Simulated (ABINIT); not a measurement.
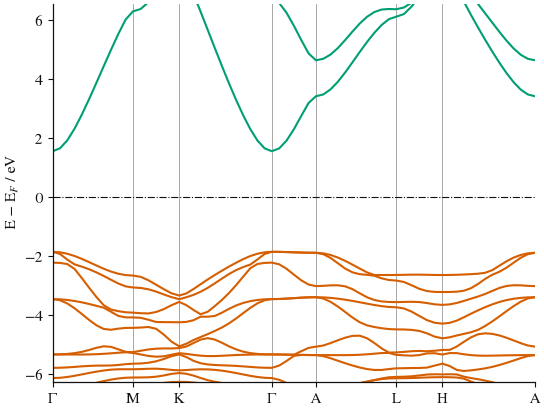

Band structure. Energies are counted from the Fermi level. The path runs straight from each named point to the next.

Question: Which Bravais lattice do the labels of the path belong to?

Answer: A hexagonal (primitive) lattice: the path Γ–M–K–Γ–A–L–H–A runs through the special points of its Brillouin zone.

System: MgZnO$_{2}$, space group P3m1, 4 atoms in the cell; a = 3.306 Å, c = 5.209 Å (hexagonal axes).

Level of theory: TB-mBJ, JTH PAW LDA v2.0, no spin polarisation, no spin-orbit coupling, 6×6×4 k mesh, 762 eV cutoff, Fermi-Dirac smearing of 0.05 eV; code ABINIT 10.8.3 (patched build).

Question: What does the band structure say about the gap?

Answer: The material is gapped. The gap along this path is 3.41 eV and direct: both edges lie at Γ. At A the top valence band lies only 0.03 eV lower.

Question: How many bands meet at the valence-band top?

Answer: Two bands meet at the valence-band top at Γ: it is doubly degenerate (spin aside).

Question: What are the direct gaps at Γ, A and M?

Answer: The direct gaps are 3.41 eV at Γ, 5.31 eV at A and 8.96 eV at M.

The constant c of TB-mBJ comes from the pseudo density here, which moves gaps by up to 0.3 eV between sets of potentials. The PAW data sets were made with another functional. The cell comes from a database of computed structures, and whether it is the stable form of this composition wasn't checked.

Time and hardware: a run of the TB-mBJ band structure behind this (4 atoms in its input) took 12 min on one thread of Intel Xeon 6975P-C (Granite Rapids). Launch command: `abinit run.abi > log 2>&1`. The host was shared, so the time is rough.
